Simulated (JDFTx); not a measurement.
## NiS: geometry relaxation (part 1 of 3)

NiS (P6₃/mmc, 4 atoms in the cell), computed with Kohn-Sham DFT of a periodic cell, PBEsol, PseudoDojo-SR-PBEsol-0.4.1-standard, spin-polarised (JDFTx 1.7.0 (patched build)).

The structure derives from an entry of the Crystallography Open Database.

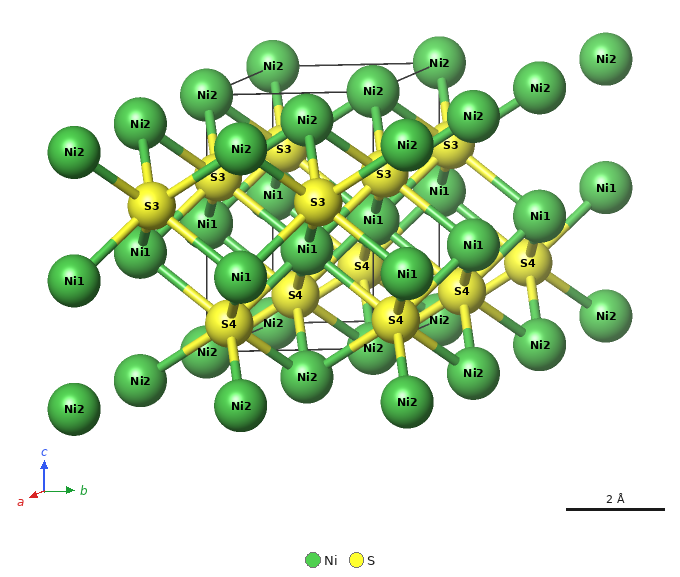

**Figure 1.** The structure as given in the input (ball-and-stick view of the cell of the calculation, repeated 3 × 2 × 1, seen slightly off an axis; atoms are numbered from 1 in the order of the input). An atom can appear more than once, as a periodic image. Near neighbours in the periodic cell (some may lie outside the picture): Ni has 6 S at 2.39 Å; S has 6 Ni at 2.39 Å.

Input file
```
lattice \
    6.4723119768    -3.2361559884     0.0000000000 \
    0.0000000000     5.6051865932     0.0000000000 \
    0.0000000000     0.0000000000    10.0911375055
coords-type Cartesian
ion Ni     0.0000000000     0.0000000000     5.0455687528 1
ion Ni     0.0000000000     0.0000000000     0.0000000000 1
ion S      3.2361559887     1.8683955309     7.5683531291 1
ion S     -0.0000000003     3.7367910623     2.5227843764 1

ion-species pseudo/Ni.upf
ion-species pseudo/S.upf
elec-cutoff 49 392
elec-ex-corr gga-PBEsol
kpoint-folding 4 4 2
elec-smearing Fermi 0.0018374661
elec-n-bands 33
spintype z-spin
initial-magnetic-moments Ni 1 1
elec-initial-magnetization 2 no
electronic-SCF nIterations 100 energyDiffThreshold 1e-09
electronic-minimize nIterations 30 energyDiffThreshold 1e-7
forces-output-coords Cartesian
lattice-minimize nIterations 40 energyDiffThreshold 1e-6

dump-name run.$VAR
dump End Ecomponents EigStats BandEigs Kpoints Forces Stress
```

Command:
```bash
jdftx -c 2 -i NiS.in -o NiS.out
```

The program's output
```
*************** JDFTx 1.7.0 (patched build) ***************

Input parsed successfully to the following command list (including defaults):
[... the input with its defaults ...]

---------- Setting up symmetries ----------

Found 24 point-group symmetries of the bravais lattice
Found 24 space-group symmetries with basis
Applied RMS atom displacement 2.44275e-10 bohrs to make symmetries exact.

---------- Initializing the Grid ----------
R =
[      6.47231     -3.23616            0  ]
[            0      5.60519            0  ]
[            0            0      10.0911  ]
unit cell volume = 366.091
G =
[   0.970779    0.56048         -0  ]
[          0    1.12096          0  ]
[          0         -0   0.622644  ]
Minimum fftbox size, Smin = [  60  60  92  ]
Chosen fftbox size, S = [  60  60  96  ]

---------- Initializing tighter grid for wavefunction operations ----------
R =
[      6.47231     -3.23616            0  ]
[            0      5.60519            0  ]
[            0            0      10.0911  ]
unit cell volume = 366.091
G =
[   0.970779    0.56048         -0  ]
[          0    1.12096          0  ]
[          0         -0   0.622644  ]
Minimum fftbox size, Smin = [  44  44  64  ]
Chosen fftbox size, S = [  48  48  64  ]

---------- Exchange Correlation functional ----------
Initalized PBEsol GGA exchange.
Initalized PBEsol GGA correlation.

---------- Setting up pseudopotentials ----------
Width of ionic core gaussian charges (only for fluid interactions / plotting) set to 0

Reading pseudopotential file 'pseudo/Ni.upf':
  'Ni' pseudopotential, 'PBESOL' functional
  Generated using ONCVPSP code by D. R. Hamann
  18 valence electrons, 4 orbitals, 6 projectors, 1001 radial grid points, with lMax = 2
    3S    l: 0   occupation:  2.0   eigenvalue: -4.070998
    3P    l: 1   occupation:  6.0   eigenvalue: -2.618562
    3D    l: 2   occupation:  8.0   eigenvalue: -0.327098
    4S    l: 0   occupation:  2.0   eigenvalue: -0.208097
  Core radius for overlap checks: 1.60 bohrs.

Reading pseudopotential file 'pseudo/S.upf':
  'S' pseudopotential, 'PBESOL' functional
  Generated using ONCVPSP code by D. R. Hamann
  6 valence electrons, 2 orbitals, 6 projectors, 1001 radial grid points, with lMax = 2
    3S    l: 0   occupation:  2.0   eigenvalue: -0.631879
    3P    l: 1   occupation:  4.0   eigenvalue: -0.256451
  Core radius for overlap checks: 1.58 bohrs.

Initialized 2 species with 4 total atoms.

Folded 1 k-points by 4x4x2 to 32 k-points.

---------- Setting up k-points, bands, fillings ----------
Reduced to 8 k-points under symmetry.
Computing the number of bands and number of electrons
Calculating initial fillings.
nElectrons:  48.000000   nBands: 33   nStates: 16

----- Setting up reduced wavefunction bases (one per k-point) -----
average nbasis = 6001.031 , ideal nbasis = 5997.604

---------- Setting up ewald sum ----------
Optimum gaussian width for ewald sums = 2.265148 bohr.
Real space sum over 1089 unit cells with max indices [  5  5  4  ]
Reciprocal space sum over 2873 terms with max indices [  6  6  8  ]

---------- Allocating electronic variables ----------
Initializing wave functions:  linear combination of atomic orbitals
Note: number of bands (33) exceeds available atomic orbitals (28)
Ni (M=1) pseudo-atom majority spin occupations:   s ( 1 0.5 )  p ( 3 )  d ( 5 )
Ni (M=1) pseudo-atom minority spin occupations:   s ( 1 0 )  p ( 3 )  d ( 4.5 )
S pseudo-atom occupations:   s ( 2 )  p ( 4 )
	FillingsUpdate:  mu: +1.480048247  nElectrons: 48.000000  magneticMoment: [ Abs: 0.17411  Tot: +0.17323 ]
LCAOMinimize: Iter:   0  F: -343.3741027117041540  |grad|_K:  2.064e-02  alpha:  1.000e+00
	FillingsUpdate:  mu: +1.426944002  nElectrons: 48.000000  magneticMoment: [ Abs: 0.22495  Tot: +0.22275 ]
LCAOMinimize: Iter:   1  F: -344.3238080146882112  |grad|_K:  1.785e-02  alpha:  1.331e-01  linmin: -4.506e-02  cgtest:  9.473e-01
LCAOMinimize: Encountered beta<0, resetting CG.
[... 40 lines of inner loops ...]
LCAOMinimize: Iter:  17  F: -348.5015463464253003  |grad|_K:  5.273e-06  alpha:  3.574e-01  linmin: -1.746e-04  cgtest:  2.182e-03
	FillingsUpdate:  mu: +0.533062473  nElectrons: 48.000000  magneticMoment: [ Abs: 1.21599  Tot: +1.21581 ]
LCAOMinimize: Iter:  18  F: -348.5015465079279693  |grad|_K:  9.014e-07  alpha:  6.666e-01  linmin:  6.522e-04  cgtest: -2.716e-04
LCAOMinimize: Converged (|Delta F|<1.000000e-06 for 2 iters).

--------- Lattice Minimization ---------

-------- Electronic minimization -----------
Will mix electronic density at each iteration.
	FillingsUpdate:  mu: +0.533062473  nElectrons: 48.000000  magneticMoment: [ Abs: 1.21599  Tot: +1.21581 ]
	FillingsUpdate:  mu: +0.522738367  nElectrons: 48.000000  magneticMoment: [ Abs: 1.21599  Tot: +1.21581 ]
SCF: Cycle:  0   F: -348.568556128343687   dF: -6.701e-02   |Residual|: 4.386e-01   |deigs|: 1.126e-01
	FillingsUpdate:  mu: +0.457972264  nElectrons: 48.000000  magneticMoment: [ Abs: 1.12019  Tot: +1.12018 ]
SCF: Cycle:  1   F: -348.492553400499162   dF: +7.600e-02   |Residual|: 3.727e-01   |deigs|: 8.598e-02
	FillingsUpdate:  mu: +0.488012107  nElectrons: 48.000000  magneticMoment: [ Abs: 0.88549  Tot: +0.88549 ]
SCF: Cycle:  2   F: -348.715813915256092   dF: -2.233e-01   |Residual|: 8.467e-02   |deigs|: 4.684e-02
	FillingsUpdate:  mu: +0.480546800  nElectrons: 48.000000  magneticMoment: [ Abs: 0.67825  Tot: +0.67672 ]
SCF: Cycle:  3   F: -348.720857921435424   dF: -5.044e-03   |Residual|: 2.413e-02   |deigs|: 8.524e-03
	FillingsUpdate:  mu: +0.478585610  nElectrons: 48.000000  magneticMoment: [ Abs: 0.55110  Tot: +0.55101 ]
SCF: Cycle:  4   F: -348.721126643889988   dF: -2.687e-04   |Residual|: 1.243e-02   |deigs|: 2.307e-03
	FillingsUpdate:  mu: +0.478847166  nElectrons: 48.000000  magneticMoment: [ Abs: 0.43402  Tot: +0.43229 ]
SCF: Cycle:  5   F: -348.721162729707544   dF: -3.609e-05   |Residual|: 9.296e-03   |deigs|: 6.362e-04
	FillingsUpdate:  mu: +0.479470603  nElectrons: 48.000000  magneticMoment: [ Abs: 0.35303  Tot: +0.34975 ]
SCF: Cycle:  6   F: -348.721223780310424   dF: -6.105e-05   |Residual|: 4.277e-03   |deigs|: 9.044e-04
	FillingsUpdate:  mu: +0.479579116  nElectrons: 48.000000  magneticMoment: [ Abs: 0.28581  Tot: +0.28154 ]
SCF: Cycle:  7   F: -348.721231976012291   dF: -8.196e-06   |Residual|: 2.390e-03   |deigs|: 4.146e-04
	FillingsUpdate:  mu: +0.479420307  nElectrons: 48.000000  magneticMoment: [ Abs: 0.22919  Tot: +0.22452 ]
SCF: Cycle:  8   F: -348.721236275018782   dF: -4.299e-06   |Residual|: 8.168e-04   |deigs|: 3.213e-04
	FillingsUpdate:  mu: +0.479353672  nElectrons: 48.000000  magneticMoment: [ Abs: 0.21661  Tot: +0.21144 ]
SCF: Cycle:  9   F: -348.721237153216236   dF: -8.782e-07   |Residual|: 4.413e-04   |deigs|: 8.561e-05
	FillingsUpdate:  mu: +0.479324475  nElectrons: 48.000000  magneticMoment: [ Abs: 0.20762  Tot: +0.20233 ]
SCF: Cycle: 10   F: -348.721237588364829   dF: -4.351e-07   |Residual|: 2.570e-04   |deigs|: 6.549e-05
	FillingsUpdate:  mu: +0.479305429  nElectrons: 48.000000  magneticMoment: [ Abs: 0.20082  Tot: +0.19611 ]
SCF: Cycle: 11   F: -348.721237781588115   dF: -1.932e-07   |Residual|: 1.427e-04   |deigs|: 4.748e-05
	FillingsUpdate:  mu: +0.479301944  nElectrons: 48.000000  magneticMoment: [ Abs: 0.19605  Tot: +0.19158 ]
SCF: Cycle: 12   F: -348.721237878085844   dF: -9.650e-08   |Residual|: 5.363e-05   |deigs|: 3.392e-05
	FillingsUpdate:  mu: +0.479299260  nElectrons: 48.000000  magneticMoment: [ Abs: 0.19404  Tot: +0.18978 ]
SCF: Cycle: 13   F: -348.721237923469971   dF: -4.538e-08   |Residual|: 4.576e-05   |deigs|: 1.937e-05
	FillingsUpdate:  mu: +0.479295808  nElectrons: 48.000000  magneticMoment: [ Abs: 0.19243  Tot: +0.18829 ]
SCF: Cycle: 14   F: -348.721237948002340   dF: -2.453e-08   |Residual|: 3.547e-05   |deigs|: 2.030e-05
	FillingsUpdate:  mu: +0.479290792  nElectrons: 48.000000  magneticMoment: [ Abs: 0.18987  Tot: +0.18591 ]
SCF: Cycle: 15   F: -348.721237960678366   dF: -1.268e-08   |Residual|: 2.368e-05   |deigs|: 1.873e-05
	FillingsUpdate:  mu: +0.479293443  nElectrons: 48.000000  magneticMoment: [ Abs: 0.19084  Tot: +0.18682 ]
SCF: Cycle: 16   F: -348.721237965588045   dF: -4.910e-09   |Residual|: 3.744e-05   |deigs|: 7.741e-06
	FillingsUpdate:  mu: +0.479293096  nElectrons: 48.000000  magneticMoment: [ Abs: 0.19031  Tot: +0.18633 ]
SCF: Cycle: 17   F: -348.721237968411117   dF: -2.823e-09   |Residual|: 3.294e-05   |deigs|: 5.214e-06
	FillingsUpdate:  mu: +0.479290816  nElectrons: 48.000000  magneticMoment: [ Abs: 0.18862  Tot: +0.18476 ]
SCF: Cycle: 18   F: -348.721237970530069   dF: -2.119e-09   |Residual|: 1.340e-05   |deigs|: 1.387e-05
	FillingsUpdate:  mu: +0.479290979  nElectrons: 48.000000  magneticMoment: [ Abs: 0.18874  Tot: +0.18485 ]
SCF: Cycle: 19   F: -348.721237971208950   dF: -6.789e-10   |Residual|: 1.815e-06   |deigs|: 4.339e-06
	FillingsUpdate:  mu: +0.479290842  nElectrons: 48.000000  magneticMoment: [ Abs: 0.18867  Tot: +0.18479 ]
SCF: Cycle: 20   F: -348.721237971499818   dF: -2.909e-10   |Residual|: 2.716e-06   |deigs|: 4.548e-06
SCF: Converged (|Delta E|<1.000000e-09 for 2 iters).

Setting wave functions to eigenvectors of Hamiltonian
# Lattice vectors:
R =
[      6.47231     -3.23616            0  ]
[            0      5.60519            0  ]
[            0            0      10.0911  ]
unit cell volume = 366.091

# Strain tensor in Cartesian coordinates:
[            0            0            0  ]
[            0            0            0  ]
[            0            0            0  ]

# Stress tensor in Cartesian coordinates [Eh/a0^3]:
[  0.000234339            0            0  ]
[            0  0.000234339            0  ]
[            0            0  0.000352807  ]

# Ionic positions in cartesian coordinates:
ion Ni  -0.000000000000000  -0.000000000000000   5.045568752762500 1
ion Ni  -0.000000000000000  -0.000000000000000   0.000000000012499 1
ion S   3.236155988400000   1.868395531066667   7.568353129137500 1
ion S   0.000000000000000   3.736791062133333   2.522784376387500 1

# Forces in Cartesian coordinates:
force Ni   0.000000000000000  -0.000000000000000  -0.000000000000000 1
force Ni  -0.000000000000000  -0.000000000000000  -0.000000000000000 1
force S  -0.000000000000000   0.000000000000000   0.000000000000000 1
force S  -0.000000000000000  -0.000000000000000   0.000000000000000 1

# Energy components:
   Eewald =     -206.2014398930957668
       EH =      127.3219777405452078
     Eloc =     -345.2992964386099288
      Enl =      -50.3965219512860756
      Exc =      -48.8082075569795322
 Exc_core =        8.6616063738626323
       KE =      166.0018693361717794
-------------------------------------
     Etot =     -348.7200123893916270
       TS =        0.0012255821081825
-------------------------------------
        F =     -348.7212379714998178

LatticeMinimize: Iter:   0  F: -348.721237971499818  |grad|_K:  2.477e-02

#--- Lowdin population analysis ---
# oxidation-state Ni +0.632 +0.632
# magnetic-moments Ni +0.068 +0.068
# oxidation-state S -0.410 -0.410
# magnetic-moments S +0.024 +0.024

-------- Electronic minimization -----------
Will mix electronic density at each iteration.
	FillingsUpdate:  mu: +0.479290842  nElectrons: 48.000000  magneticMoment: [ Abs: 0.18756  Tot: +0.18370 ]
	FillingsUpdate:  mu: +0.483517767  nElectrons: 48.000000  magneticMoment: [ Abs: 0.18866  Tot: +0.18479 ]
SCF: Cycle:  0   F: -348.721820724119311   dF: -1.044e-05   |Residual|: 1.253e-03   |deigs|: 3.783e-06
	FillingsUpdate:  mu: +0.483340944  nElectrons: 48.000000  magneticMoment: [ Abs: 0.18908  Tot: +0.18524 ]
SCF: Cycle:  1   F: -348.721821628564783   dF: -9.044e-07   |Residual|: 1.637e-03   |deigs|: 2.299e-04
	FillingsUpdate:  mu: +0.483461427  nElectrons: 48.000000  magneticMoment: [ Abs: 0.18897  Tot: +0.18519 ]
SCF: Cycle:  2   F: -348.721824119010193   dF: -2.490e-06   |Residual|: 6.777e-04   |deigs|: 1.450e-04
	FillingsUpdate:  mu: +0.483538077  nElectrons: 48.000000  magneticMoment: [ Abs: 0.18881  Tot: +0.18519 ]
SCF: Cycle:  3   F: -348.721824226855404   dF: -1.078e-07   |Residual|: 3.523e-04   |deigs|: 9.074e-05
	FillingsUpdate:  mu: +0.483510140  nElectrons: 48.000000  magneticMoment: [ Abs: 0.18874  Tot: +0.18510 ]
SCF: Cycle:  4   F: -348.721824300104970   dF: -7.325e-08   |Residual|: 1.119e-04   |deigs|: 3.294e-05
	FillingsUpdate:  mu: +0.483491499  nElectrons: 48.000000  magneticMoment: [ Abs: 0.18841  Tot: +0.18479 ]
SCF: Cycle:  5   F: -348.721824301703009   dF: -1.598e-09   |Residual|: 1.070e-04   |deigs|: 2.215e-05
	FillingsUpdate:  mu: +0.483500057  nElectrons: 48.000000  magneticMoment: [ Abs: 0.18830  Tot: +0.18468 ]
SCF: Cycle:  6   F: -348.721824311646515   dF: -9.944e-09   |Residual|: 3.234e-05   |deigs|: 1.086e-05
	FillingsUpdate:  mu: +0.483498803  nElectrons: 48.000000  magneticMoment: [ Abs: 0.18799  Tot: +0.18436 ]
SCF: Cycle:  7   F: -348.721824312285321   dF: -6.388e-10   |Residual|: 2.564e-05   |deigs|: 2.196e-06
	FillingsUpdate:  mu: +0.483500528  nElectrons: 48.000000  magneticMoment: [ Abs: 0.18710  Tot: +0.18346 ]
SCF: Cycle:  8   F: -348.721824313072148   dF: -7.868e-10   |Residual|: 3.784e-05   |deigs|: 6.661e-06
SCF: Converged (|Delta E|<1.000000e-09 for 2 iters).

Setting wave functions to eigenvectors of Hamiltonian
LatticeMinimize: 	Wolfe criterion not satisfied: alpha: 1  (E-E0)/|gdotd0|: -0.955553  gdotd/gdotd0: 0.906657 (taking cubic step)
```
